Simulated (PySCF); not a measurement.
## Charges calculation, with input and output: O

O (3 atoms in the cell), computed with Kohn-Sham DFT of a periodic cell in Gaussian orbitals, PBE, cc-pvdz (all-electron), no spin polarisation (PySCF 2.14.0).

It belongs to a series of runs on one base structure; here: atoms moved at random by about 0.05 A.

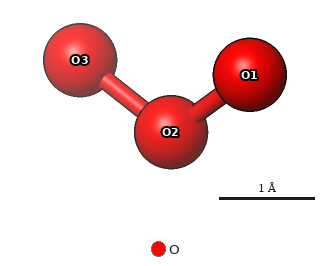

Fig. 1: The structure (ball-and-stick view of the molecule without its box, seen at a tilt; atoms are numbered from 1 in the order of the input). Bond lengths as drawn: O–O 1.22 to 1.34 Å.

## Input
```python
import json
import numpy as np
from pyscf.pbc import gto, scf, dft, df
from pyscf.pbc.tools import pyscf_ase
from ase.io import read

atoms = read('POSCAR')
cell = pyscf_ase.cell_from_ase(atoms)
cell.basis = 'cc-pvdz'
cell.exp_to_discard = 0
cell.precision = 1e-08
cell.max_memory = 2520  # MB
cell.verbose = 4
cell.build()

res = {}
kpts = cell.make_kpts([1, 1, 1])
mf = dft.KRKS(cell, kpts, xc='pbe')
mf = mf.density_fit()
mf.with_df._cderi_to_save = 'cderi.h5'
mf.with_df.build(j_only=False)
mf.conv_tol = 1e-07
mf.max_cycle = 60

mf.kernel()
res.update(converged=bool(mf.converged), e_tot=mf.e_tot, nelec=cell.nelectron, nao=cell.nao, mesh=list(map(int, cell.mesh)), a=cell.lattice_vectors().tolist(), coords=cell.atom_coords().tolist(),
           mo_energy=[np.real(x).tolist() for x in mf.mo_energy], mo_occ=[np.real(x).tolist() for x in mf.mo_occ])
res.update(kpts=cell.get_scaled_kpts(kpts).tolist())
res['parts'] = {k: float(np.real(v)) for k, v in mf.scf_summary.items() if np.isscalar(v)}
json.dump(res, open('results.json', 'w'))
if not mf.converged:
    raise SystemExit('SCF not converged')

print('levels (eV)')
for i, kp in enumerate(res['kpts'][:40]):
    print('k %7.4f %7.4f %7.4f  ' % tuple(kp), ' '.join('%.3f' % (x * 27.211386) for x in res['mo_energy'][i][:17]))

# Mulliken populations
dm, s = np.asarray(mf.make_rdm1()), np.asarray(mf.get_ovlp())
sites = cell.aoslice_by_atom()[:, 2:]
tot = np.einsum('kij,kji->i', dm, s).real / len(kpts)
res['mulliken'] = [cell.atom_charge(i) - tot[a0:a1].sum() for i, (a0, a1) in enumerate(sites)]
print('Mulliken charges', np.round(res['mulliken'], 5))
res['meta_lowdin'] = mf.mulliken_meta()[1].tolist()

# density on a uniform mesh
grids = dft.gen_grid.UniformGrids(cell)
grids.mesh = [57, 57, 51]
grids.build()
ni = dft.numint.KNumInt()
rho = [ni.get_rho(cell, x, grids, kpts) for x in [dm]]
np.save('rho.npy', np.reshape(rho, (-1, *grids.mesh)))
res['done'] = True
json.dump(res, open('results.json', 'w'))
```

## File POSCAR
```
O
1.0
   11.0000000000      0.0000000000      0.0000000000
    0.0000000000     11.0000000000      0.0000000000
    0.0000000000      0.0000000000     10.0000000000
O
3
Direct
    0.5682270000      0.4393180000      0.5376740000
    0.4716540000      0.4537170000      0.4790330000
    0.4317950000      0.5684870000      0.4728950000
```

Hardware: 2 threads of Intel Xeon @ 2.70GHz, 189 GiB of memory available, shared host.

Launch command:
```bash
OMP_NUM_THREADS=2 python -u run.py > log
```

## Log
```
Discarded 0 diffused primitive functions, 0 contracted functions

PySCF version 2.14.0

[INPUT] verbose = 4
[INPUT] num. atoms = 3
[INPUT] num. electrons = 24
[INPUT] charge = 0
[INPUT] spin (= nelec alpha-beta = 2S) = 0
[INPUT] symmetry False subgroup None
[INPUT] Mole.unit = angstrom
[INPUT] Symbol           X                Y                Z      unit          X                Y                Z       unit  Magmom
[INPUT]  1 O      6.250497000000   4.832498000000   5.376740000000 AA   11.811727472416   9.132097717508  10.160566042994 Bohr   0.0
[INPUT]  2 O      5.188194000000   4.990887000000   4.790330000000 AA    9.804265741112   9.431409548652   9.052411746288 Bohr   0.0
[INPUT]  3 O      4.749745000000   6.253357000000   4.728950000000 AA    8.975717211522  11.817132089132   8.936420356762 Bohr   0.0

nuclear repulsion = 28.5863563010996
number of shells = 15
number of NR pGTOs = 78
number of NR cGTOs = 42
basis = cc-pvdz
ecp = {}
lattice vectors  a1 [20.786987370, 0.000000000, 0.000000000]
                 a2 [0.000000000, 20.786987370, 0.000000000]
                 a3 [0.000000000, 0.000000000, 18.897261246]
dimension = 3
low_dim_ft_type = None
Cell volume = 8165.48
exp_to_discard = 0
rcut = 14.758059603123115 (nimgs = [1 1 1])
precision = 1e-08
pseudo = None
ke_cutoff = 636707.2277445754
    = [7469 7469 6789] mesh (378730889229 PWs)

******** <class 'pyscf.pbc.df.df.GDF'> ********
auxbasis = None
exp_to_discard = 0
len(kpts) = 1
Drop 0 primitive fitting functions
make aux basis, num shells = 72, num cGTOs = 210
auxcell.rcut 11.630618295352772

******** <class 'pyscf.pbc.df.rsdf_builder._RSGDFBuilder'> ********
mesh = [31 31 29] (27869 PWs)
ke_cutoff = 10.278486144746037
omega = 0.3969077971189822
exclude_d_aux = True
exclude_dd_block = True
j2c_eig_always = False
has_long_range = True

******** <class 'pyscf.pbc.dft.krks.KRKS'> ********
method = KRKS
initial guess = minao
damping factor = 0
level_shift factor = 0
DIIS = <class 'pyscf.scf.diis.CDIIS'>
diis_start_cycle = 1
diis_space = 8
diis_damp = 0
SCF conv_tol = 1e-07
SCF conv_tol_grad = None
SCF max_cycles = 60
direct_scf = True
direct_scf_tol = 1e-13

******** PBC SCF flags ********
N kpts = 1
Exchange divergence treatment (exxdiv) = ewald
    madelung (= occupied orbital energy shift) = 0.14046818001769912
    Total energy shift due to Ewald probe charge = -1/2 * Nelec*madelung = -1.68561816021
DF object = <pyscf.pbc.df.df.GDF object>
XC functionals = pbe
small_rho_cutoff = 0
radial grids:
    Treutler-Ahlrichs [JCP 102, 346 (1995); DOI:10.1063/1.469408] (M4) radial grids

becke partition: Becke, JCP 88, 2547 (1988); DOI:10.1063/1.454033
pruning grids: <function nwchem_prune>
grids dens level: 3
symmetrized grids: False
atomic radii adjust function: <function treutler_atomic_radii_adjust>
Set gradient conv threshold to 0.000316228

******** <class 'pyscf.pbc.df.rsdf_builder._RSNucBuilder'> ********
mesh = [39 39 35] (53235 PWs)
ke_cutoff = 15.974594755361078
omega = 0.5031368914330137
exclude_d_aux = False
exclude_dd_block = True
j2c_eig_always = False
has_long_range = True
tot grids = 42246
cell vol = 8165.48474  sum(weights) = 8184.96311
nelec by numeric integration = 23.999999878752007
init E= -225.918214987967
  HOMO = -0.292541384079  LUMO = -0.188259996764  gap/eV = 2.83764
nelec by numeric integration = 24.00000052157302
cycle= 1 E= -225.071859322433  delta_E= 0.846  |g|= 0.953  |ddm|= 2.26
  HOMO = -0.132155266956  LUMO = -0.127271207217  gap/eV = 0.13290
nelec by numeric integration = 24.00000052446184
cycle= 2 E= -223.227179118701  delta_E= 1.84  |g|= 2.88  |ddm|= 2.49
  HOMO = -0.195742961656  LUMO = -0.14644031148  gap/eV = 1.34159
nelec by numeric integration = 24.000000328545692
cycle= 3 E= -224.461671202084  delta_E= -1.23  |g|= 1.86  |ddm|= 2.66
  HOMO = -0.244239993516  LUMO = -0.18225040116  gap/eV = 1.68682
nelec by numeric integration = 24.000000581746292
cycle= 4 E= -225.232570434067  delta_E= -0.771  |g|= 0.11  |ddm|= 1.35
  HOMO = -0.264942278281  LUMO = -0.206695238041  gap/eV = 1.58498
nelec by numeric integration = 24.00000056117901
cycle= 5 E= -225.234111860534  delta_E= -0.00154  |g|= 0.0566  |ddm|= 0.117
  HOMO = -0.254527705665  LUMO = -0.197452625059  gap/eV = 1.55309
nelec by numeric integration = 24.000000572546007
cycle= 6 E= -225.234730816571  delta_E= -0.000619  |g|= 0.00855  |ddm|= 0.0437
  HOMO = -0.255727979265  LUMO = -0.198575878009  gap/eV = 1.55519
nelec by numeric integration = 24.000000570399997
cycle= 7 E= -225.23474047436  delta_E= -9.66e-06  |g|= 0.00422  |ddm|= 0.00604
  HOMO = -0.255560911698  LUMO = -0.198526669072  gap/eV = 1.55198
nelec by numeric integration = 24.000000570641006
cycle= 8 E= -225.234743615178  delta_E= -3.14e-06  |g|= 0.00131  |ddm|= 0.00185
  HOMO = -0.255484996817  LUMO = -0.19852142323  gap/eV = 1.55006
nelec by numeric integration = 24.000000570958065
cycle= 9 E= -225.234743826272  delta_E= -2.11e-07  |g|= 0.000873  |ddm|= 0.0016
  HOMO = -0.255506838976  LUMO = -0.19851379731  gap/eV = 1.55086
nelec by numeric integration = 24.000000570832526
cycle= 10 E= -225.234743995289  delta_E= -1.69e-07  |g|= 6.7e-05  |ddm|= 0.000689
  HOMO = -0.255505641959  LUMO = -0.198514681933  gap/eV = 1.55080
nelec by numeric integration = 24.000000570838267
cycle= 11 E= -225.234743996274  delta_E= -9.85e-10  |g|= 4.95e-06  |ddm|= 4.59e-05
  HOMO = -0.255504314737  LUMO = -0.198514863148  gap/eV = 1.55076
```

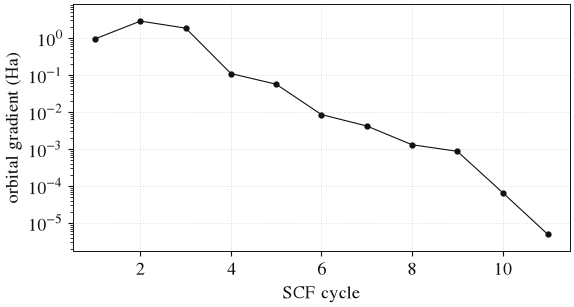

Fig. 2: Convergence of the self-consistent field: orbital gradient against the SCF cycle. The residual comes down, with one marked jump up, by a factor of about 3, at step 2.

```
nelec by numeric integration = 24.000000570843667
Extra cycle  E= -225.234743995941  delta_E= 3.33e-10  |g|= 3.97e-05  |ddm|= 3.11e-05
converged SCF energy = -225.234743995941
levels (eV)
k  0.0000  0.0000  0.0000   -517.640 -513.309 -512.581 -34.136 -26.532 -18.779 -14.318 -13.980 -13.787 -8.241 -7.294 -6.953 -5.402 0.431 3.863 19.525 20.238
Mulliken charges [-0.05834  0.18658 -0.12824]
 ** Mulliken pop on meta-lowdin orthogonal AOs **
 ** Mulliken pop  **
pop of  0 O 1s            1.99995
pop of  0 O 2s            1.82736
pop of  0 O 3s            0.00846
pop of  0 O 2px           1.13205
pop of  0 O 2py           1.85908
pop of  0 O 2pz           1.27096
pop of  0 O 3px           0.00842
pop of  0 O 3py           0.00357
pop of  0 O 3pz           0.00383
pop of  0 O 3dxy          0.00180
pop of  0 O 3dyz          0.00060
pop of  0 O 3dz^2         0.00131
pop of  0 O 3dxz          0.00316
pop of  0 O 3dx2-y2       0.00255
pop of  1 O 1s            1.99995
pop of  1 O 2s            1.68100
pop of  1 O 3s            0.00770
pop of  1 O 2px           1.25606
pop of  1 O 2py           1.33305
pop of  1 O 2pz           1.35845
pop of  1 O 3px           0.01309
pop of  1 O 3py           0.00866
pop of  1 O 3pz           0.00564
pop of  1 O 3dxy          0.00349
pop of  1 O 3dyz          0.00205
pop of  1 O 3dz^2         0.00235
pop of  1 O 3dxz          0.00348
pop of  1 O 3dx2-y2       0.00483
pop of  2 O 1s            1.99995
pop of  2 O 2s            1.89438
pop of  2 O 3s            0.00541
pop of  2 O 2px           1.69078
pop of  2 O 2py           1.10501
pop of  2 O 2pz           1.48549
pop of  2 O 3px           0.00285
pop of  2 O 3py           0.00604
pop of  2 O 3pz           0.00125
pop of  2 O 3dxy          0.00192
pop of  2 O 3dyz          0.00117
pop of  2 O 3dz^2         0.00080
pop of  2 O 3dxz          0.00018
pop of  2 O 3dx2-y2       0.00185
 ** Mulliken atomic charges  **
charge of    0O =     -0.12312
charge of    1O =      0.32021
charge of    2O =     -0.19709
```

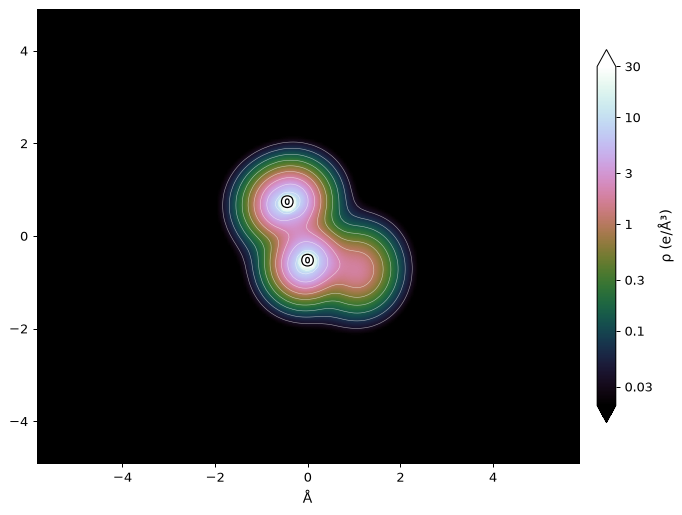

Fig. 3: Electron density on the (001) plane of the calculation cell, a cut from vacuum to vacuum. The section cuts through O sites. O–O (1.34 Å): the density is about 2.5 e/Å³ at the midpoint. The density dies away to nearly zero in the vacuum. The calculation treats all electrons.

## Summary

- outcome: converged
- electrons in bands: 24
- free energy: −6128.9496 eV
- total energy: −6128.9496 eV
- Fermi energy of the self-consistent step: −6.953 eV
- gap on the k-point mesh: 1.55 eV
- wall time: 7.3 s (CPU time 12 s)
- peak memory: 0.85 GiB
